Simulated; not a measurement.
Band-structure calculation, with input and output: YSi

System: YSi (Cmcm, 4 atoms in the cell).
Method: DFT PBEsol, scalar-relativistic, plane waves, PAW, no spin polarisation.

The structure derives from a Materials Project entry. Figures and captions count atoms from 1; the log counts them from 0 in places.

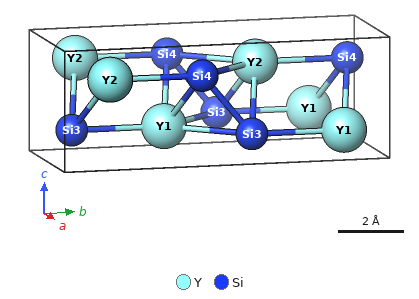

Fig. 1: The structure (ball-and-stick view of the cell 2 times as large as that of the calculation, set on its symmetry axes, seen slightly off an axis; atoms are numbered from 1 in the order of the input).

### Summary

```csv
quantity,value
outcome,converged
space group (tolerance 0.01 Å),Cmcm (63)
electrons treated,30
free energy,−8836.8515 eV
Fermi energy,10.691 eV
gap on the k-point mesh,none (metallic)
pressure,0.00 GPa
largest force (length of the vector),0.001 eV/Å
hardware,"1 thread of Intel Xeon @ 2.50GHz (Skylake/Cascade Lake), 189 GiB of memory available, shared host"
wall time,4.5 min
peak memory,0.98 GiB
```

### The input
```yaml
crystal:
  lattice:
    - [2.1170776308, -5.2266252461, 0.0]
    - [2.1170776308, 5.2266252461, 0.0]
    - [0.0, 0.0, 3.8080719604]
  atoms:
    - { symbol: "Y", position: [0.1403257776, 0.8596742224, 0.25] }
    - { symbol: "Y", position: [0.8596742224, 0.1403257776, 0.75] }
    - { symbol: Si, position: [0.4237684923, 0.5762315077, 0.25] }
    - { symbol: Si, position: [0.5762315077, 0.4237684923, 0.75] }
basis:
  ecutwfc: 420
kpoints:
  mp_grid: { grid: [10, 10, 12] }
  band_path:
    path:
      - [[0.0, 0.0, 0.0], [-0.5, 0.5, 0.0], [-0.29101766, 0.70898234, 0.0]]
      - [[0.29101766, 0.29101766, 0.0], [0.0, 0.0, 0.0], [0.0, 0.0, 0.5], [0.29101766, 0.29101766, 0.5]]
      - [[-0.29101766, 0.70898234, 0.5], [-0.5, 0.5, 0.5], [-0.5, 0.5, 0.0]]
      - [[0.0, 0.0, 0.0], [0.0, 0.5, 0.0], [0.0, 0.5, 0.5], [0.0, 0.0, 0.5], [-0.5, 0.5, 0.5]]
    npoints: 14
hamiltonian:
  xc: pbesol
scf:
  occupations: { method: gaussian, width: 0.1 }
  n_extra_bands: 10
output:
  forces: true
  stress: true
  eigenvalues: true
  populations: true
  dos: { projected: true, de: 0.02, nscf_kmesh: { grid: [15, 15, 18] } }
  bader: true
  write_density: true
  write_potential: true
  elf: true
  volumetric_format: npy
```

Launched with:
```bash
dft run input.yaml --threads 1 --pin off --max-ram 2560MiB --backend cpu --events-out ev --progress --plain --runs-dir out
```

### What the program printed
```
scf.n_extra_bands = 10 over 15 filled bands (N_el = 30.0): the run solves 25 bands
Engine: dft, x86_64-unknown-linux-gnu
Pseudopotentials: kind: paw
Pseudopotential: Y, paw, valence charge 11, recommended cutoff 420 eV (normal), Y.paw
Pseudopotential: Si, paw, valence charge 4, recommended cutoff 420 eV (normal), Si.paw
Functional definition: PBEsol
  exchange = pbesol_x
  correlation = pbesol_c
Crystal: 4 atoms, lattice volume = 84.274 Å³
Basis set: ecut = 420 eV, 1671 PW (Γ), exchange–correlation on 80×80×54 points (8 copies of the dense FFT grid, shifted against one another)
Bands: 25, of which v1, the nominal top of the filled ones, is band 15 counted from 1 (14 counted from 0)
Symmetry: 8 space group operations
Space group: Cmcm (ITA 63), of the structure as read, at distance tolerance 4.4e-5 Å
k-points: 217 of 1200
Non-local potential: Y, projectors of the file, l = 0: 3, l = 1: 2, l = 2: 2, l = 3: 1
Non-local potential: Si, projectors of the file, l = 0: 2, l = 1: 2, l = 2: 2
PAW form: soft (Blöchl's): semilocal exchange-correlation on the pseudo side does not see the compensation charge
PAW frozen core: Y, regenerated for the run's functional, and the local potential with it (the file was generated under x = pbe(κ = 0.804, μ = 0.2195149727645171), c = pbe(β = 0.06672455060314922))
PAW frozen core: Si, regenerated for the run's functional, and the local potential with it (the file was generated under x = pbe(κ = 0.804, μ = 0.2195149727645171), c = pbe(β = 0.06672455060314922))
PAW one-centre angular grid: Y, 590 points (default); XC on 64 Gauss nodes
PAW one-centre angular grid: Si, 110 points (default); XC on 64 Gauss nodes
Initial density: superposition of atomic densities (neutral atoms: chi_scale 0, normalization atom), corrected by the library's trained network
Initial wavefunctions: pseudopotential atomic-orbital guess
Functional: x = pbesol(κ = 0.804, μ = 0.12345679012345678), c = pbesol(β = 0.046)
SCF iter   1: F=—  HF=-8836.854400 eV  |F-HF|=—  |Δ(HF+E_count)|=         —  Δρ=2.95e-3  dr2=1.15e-2  ethr=1.77e-3  ⟨swp⟩=5.5  Hψ=26056  notcnv=0  defer=93
preconditioner: auto → Kerker (q_TF=auto, 2.297 Å⁻¹)  [metal: Δε(μ)=0.002 eV  Ē_g=7.297 eV  σ=0.100 eV  W_gap=0.01  n_scr=12 (ndim 8)  ℏωp=15.1 eV  f_vac=0.000  D(μ)=2.38/eV (n_scr^D=12)]
SCF iter   2: F=—  HF=-8836.852179 eV  |F-HF|=—  |Δ(HF+E_count)|=   2.22e-3  Δρ=1.70e-3  dr2=3.65e-3  ethr=3.83e-5  ⟨swp⟩=1.1  Hψ=7303  notcnv=0  defer=146
SCF iter   3: F=—  HF=-8836.851574 eV  |F-HF|=—  |Δ(HF+E_count)|=   6.05e-4  Δρ=2.71e-4  dr2=1.54e-4  ethr=1.22e-5  ⟨swp⟩=2.1  Hψ=5626  notcnv=0  defer=146
SCF iter   4: F=—  HF=-8836.851542 eV  |F-HF|=—  |Δ(HF+E_count)|=   3.15e-5  Δρ=9.02e-5  dr2=1.37e-5  ethr=5.14e-7  ⟨swp⟩=2.4  Hψ=6197  notcnv=0  defer=146
SCF iter   5: F=—  HF=-8836.851537 eV  |F-HF|=—  |Δ(HF+E_count)|=   5.15e-6  Δρ=1.57e-5  dr2=2.86e-7  ethr=4.56e-8  ⟨swp⟩=2.2  Hψ=5984  notcnv=0  defer=146
SCF iter   6: F=-8836.851537 eV  HF=-8836.851537 eV  |F-HF|=4.69e-10  |Δ(HF+E_count)|=   3.08e-8  Δρ=2.30e-6  dr2=3.76e-9  ethr=3.33e-10  ⟨swp⟩=11.9  Hψ=34516  notcnv=0
SCF 1 converged in 6 iterations: F = -8836.851537 eV  dr2 = 3.76e-9
  greatest PAW one-centre occupation: 0.992 electrons in one spin orbital (limit 2), on the Y atom at site 1 (counted from 0), in its partial waves of l = 0
```

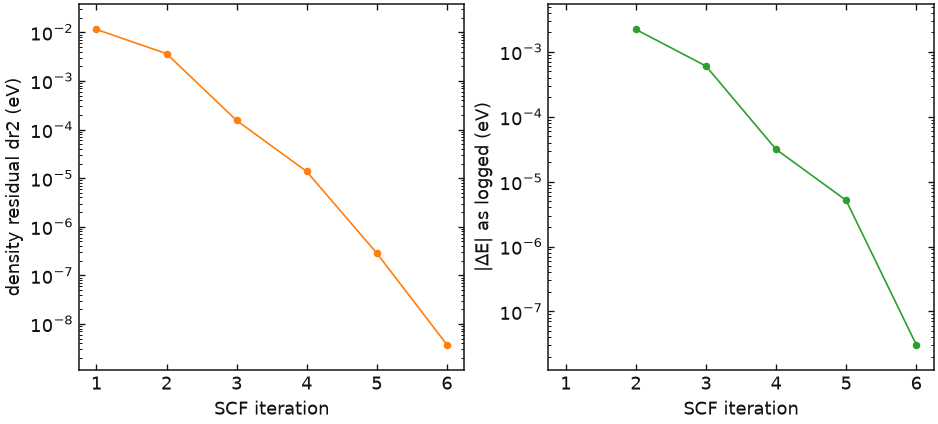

Fig. 2: Convergence of the self-consistent field: density residual dr2 and size of the energy change against the SCF iteration. The residual falls at every step.

```
NSCF: frozen V_eff on 158 k-points
NSCF: frozen V_eff on 640 k-points
SCF converged after 6 iterations
Free energy (F): -8836.851537 eV
Harris-Foulkes:  -8836.851537 eV  (|F-HF|=4.69e-10)
Internal energy: -8836.839592 eV  (E = F + TS)
E sigma→0 (E₀):  -8836.845564 eV
Entropy (-TS):   -0.011946 eV (-2.986 meV/atom)
Fermi energy:    10.691299 eV
--- Per-component energies (eV) ---
  E_band       = -163.884566
  E_kinetic    = 696.309584
  E_local      = -1168.117581  (includes V_loc(G=0)·N_el)
  E_nonlocal   = 154.280712
  E_hartree    = 381.401703
  E_xc         = -456.661802
  E_vxc        = -495.142026  (∫ρ·V_xc dr)
  E_paw        = -6544.662539  (= ΣΔE_a)
  E_vpaw       = -114.019438  (= ΣTr[D̂ρ^β])
  E_aug_tail   = 0.000016  (compensation charges beyond the density's cutoff)
  E_ewald      = -1899.750351
  E_core_change = 0.360667  (= ΣΔE_core)
  E_smearing   = -0.011946  (= −TS)
  E_closure    = 0.000000  (closes the sum)
  Σ components = -8836.851537   (vs F -8836.851537, Δ=0.00e0)
--- Forces (eV/Å), atoms counted from 1 ---
  atom   1  Y     -0.00000000    -0.00006487     0.00000000
  atom   2  Y      0.00000000     0.00006487    -0.00000000
  atom   3  Si    -0.00000000     0.00073899     0.00000000
  atom   4  Si     0.00000000    -0.00073899    -0.00000000
  max |Σ_I F_I| component: 1.08e-19 eV/Å
--- Stress (GPa, compression-positive) ---
       -0.004524      -0.000000      -0.000000
       -0.000000       0.005753       0.000000
       -0.000000       0.000000      -0.011494
  P = ⅓ Tr σ = -0.0034 GPa (-0.034 kbar)
--- Band table (eV; the first three rows and the last of 217) ---
  k-point 0: bands = ["-31.2894", "-31.2201", "-11.6114", "-11.4033", "-11.3371", "-11.3210", "-11.1540", "-11.1391", "0.2640", "4.7120", "7.9265", "8.3955", "9.0853", "9.3896", "10.9432", "11.5161", "12.4867", "13.3290", "13.3559", "13.8128", "14.0025", "14.1635", "14.4493", "16.0520", "16.2212"]
  k-point 1: bands = ["-31.2874", "-31.2206", "-11.6025", "-11.4002", "-11.3479", "-11.3206", "-11.1605", "-11.1572", "0.3399", "4.7437", "7.9906", "8.3337", "8.3842", "10.0232", "10.8906", "11.1489", "12.3571", "13.3514", "13.4528", "13.6187", "14.1280", "14.5043", "14.6738", "16.0579", "16.3407"]
  k-point 2: bands = ["-31.2819", "-31.2219", "-11.5767", "-11.3915", "-11.3764", "-11.3200", "-11.2069", "-11.1799", "0.5644", "4.7928", "7.4714", "8.1688", "8.3570", "10.4822", "10.6069", "10.6544", "12.1265", "13.0159", "13.3693", "13.9815", "14.3102", "15.3594", "15.3936", "16.0509", "16.2132"]
  k-point 216: bands = ["-31.2434", "-31.2434", "-11.6270", "-11.6270", "-11.3372", "-11.3372", "-11.1838", "-11.1838", "2.9830", "2.9830", "6.8473", "6.8473", "9.0596", "9.0596", "10.6458", "10.6458", "12.3056", "12.3056", "12.8238", "12.8238", "15.6044", "15.6044", "16.1270", "16.1270", "18.8365"]
--- Löwdin populations: 4 sites ---
  site symbol       q [e]
     0      Y     10.7015
     1      Y     10.7015
     2     Si      4.2195
     3     Si      4.2195
  spilling = 0.005265 (of n_electrons = 30.000000)
--- Bader charges: 4 sites ---
  site symbol  charge [e]  shift [e]
     0      Y      1.3492     0.0000
     1      Y      1.3492     0.0000
     2     Si     -1.3492     0.0000
     3     Si     -1.3492     0.0000
  estimated error of the sums over rays = 5.9e-4 e
```

### File populations.tsv
```
# site	symbol	l	j	q
# orbitals = lowdin
# n_electrons = 30.000000
# spilling = 0.005265
0	Y	0_4S	-	1.958142
0	Y	0_5S	-	0.449925
0	Y	1_4P	-	5.976215
0	Y	2_4D	-	2.317211
1	Y	0_4S	-	1.958142
1	Y	0_5S	-	0.449925
1	Y	1_4P	-	5.976215
1	Y	2_4D	-	2.317211
2	Si	0_3S	-	1.224075
2	Si	1_3P	-	2.995454
3	Si	0_3S	-	1.224075
3	Si	1_3P	-	2.995454
```

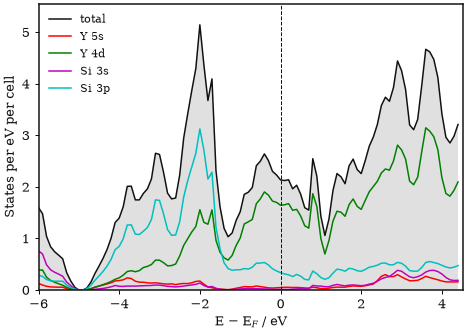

Fig. 3: Density of states (projected on Löwdin-orthogonalised atomic shells), with energies from the Fermi level. There are states at the Fermi level: a metal at this level of theory.

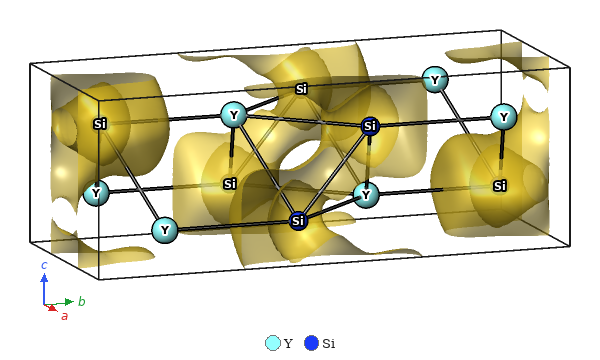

Fig. 4: Isosurface of the ELF at 0.65 (yellow), seen slightly off an axis. Core shells and regions of very low density are left out. Sticks mark near contacts. The outline is the cell set on symmetry axes. The ELF exceeds this value in channels that run through the cell in one direction, counted in one cell of 8 atoms. Along the contacts the grid gives the following. Si–Si (2.48 Å): the ELF peaks at about 0.80 between the atoms, as expected for localised, shared-pair bonding. Y–Si (2.93 Å): the ELF peaks at about 0.75 in the valence shell of Si, 1.0 Å from its nucleus, and drops to about 0.15 between the two atoms; a polar contact without a shared pair, in a metal. Core electrons are frozen (PAW), so the fields are smoothed inside the atomic spheres.

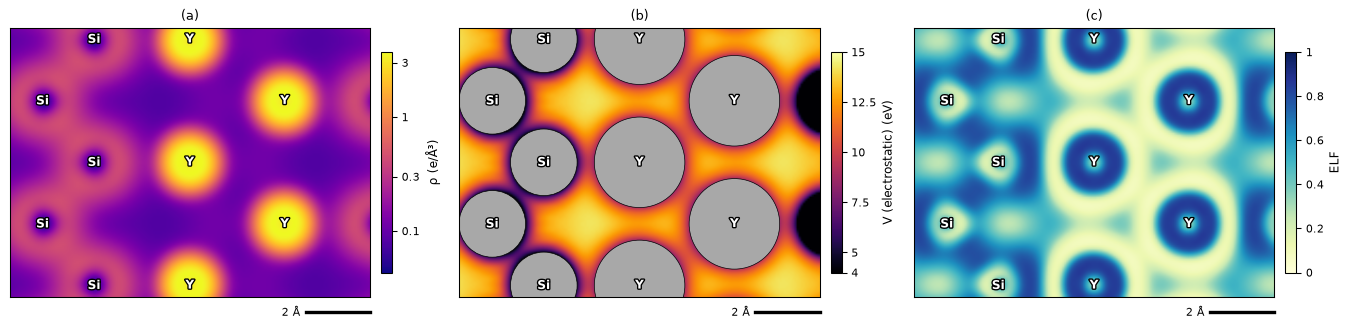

Fig. 5: (a) valence electron density; (b) electrostatic potential (local pseudopotential plus Hartree) felt by an electron; (c) ELF on the (100) plane of the conventional cell. Grey discs, where drawn, cover atomic cores. Away from the nuclei the density in this plane falls to 0.08 e/Å³ at its lowest. The strong features right at Y lie inside the PAW spheres (semicore, d or f shells) and say nothing about bonding. Outside the cores the potential energy rises away from the atoms and is highest about 2.3 Å from the nearest atoms; outside the discs it spans about 10 eV, and its zero is arbitrary.
